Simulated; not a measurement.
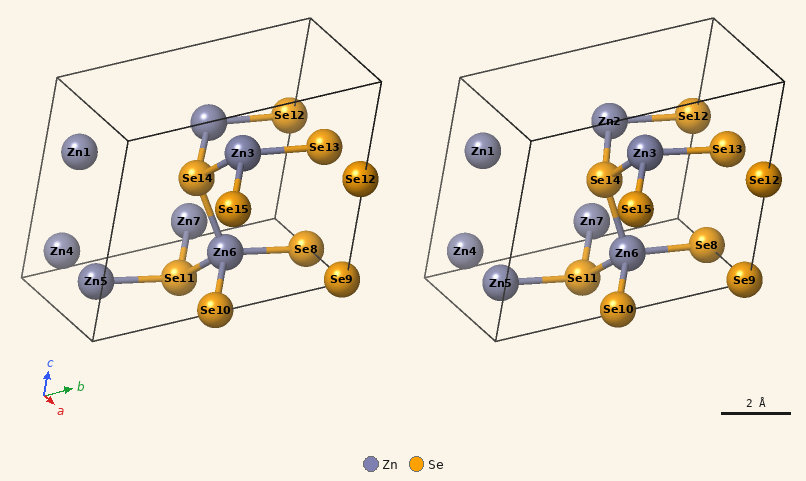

Two geometries of a defect cell of composition Zn7Se8, drawn at one scale. One is the start of a relaxation, the other its converged end. Style: ball-and-stick. Shown: the cell of the calculation, reduced to other axes (origin shifted), slightly off an axis. Lengths and directions refer to the drawn axes.

Theory: DFT PBE, scalar-relativistic, plane waves, PAW. Settings: plane-wave cutoff 420 eV; k-point mesh 2 × 2 × 2; occupations gaussian; smearing width 0.01 eV; collinear spin; atoms relaxed in a fixed cell; force threshold 0.025 eV/Å; at most 45 steps.

**Which of the two is the end point?**

The left one is the relaxed one. Case: Zn vacancy (site a), charge +0, atoms relaxed at the host's cell. Se14 moves most: 0.16 Å along [−1 −3 2]. Largest moves by element: Se 0.16 Å, Zn 0.09 Å. The cell stays as it was. Among the contacts that change: Zn2–Se14 2.567 → 2.469 Å, Zn3–Se14 2.382 → 2.463 Å, Zn1–Se12 2.398 → 2.462 Å, Zn6–Se14 2.405 → 2.463 Å. Bond angles that change, for instance: Se12–Zn2–Se14 105.0° → 113.3°, Zn3–Se14–Zn6 115.7° → 108.8°, Se8–Zn6–Se14 105.9° → 112.1°. After 4 accepted moves (5 points after the start) the energy has fallen by 0.168 eV per cell of the calculation. The largest force component goes from 0.87 to 0.0045 eV/Å. 1 step only repeated the SCF at the same geometry. Cost: 4.9 min on 4 threads of AMD EPYC (Zen 3) (shared host), peak memory 1.7 GiB.

Limits of the set-up: the k-point mesh may be coarse for a cell with partly filled bands; the periodic images lie only 8.1 Å apart, so the values are limited by the cell's size.
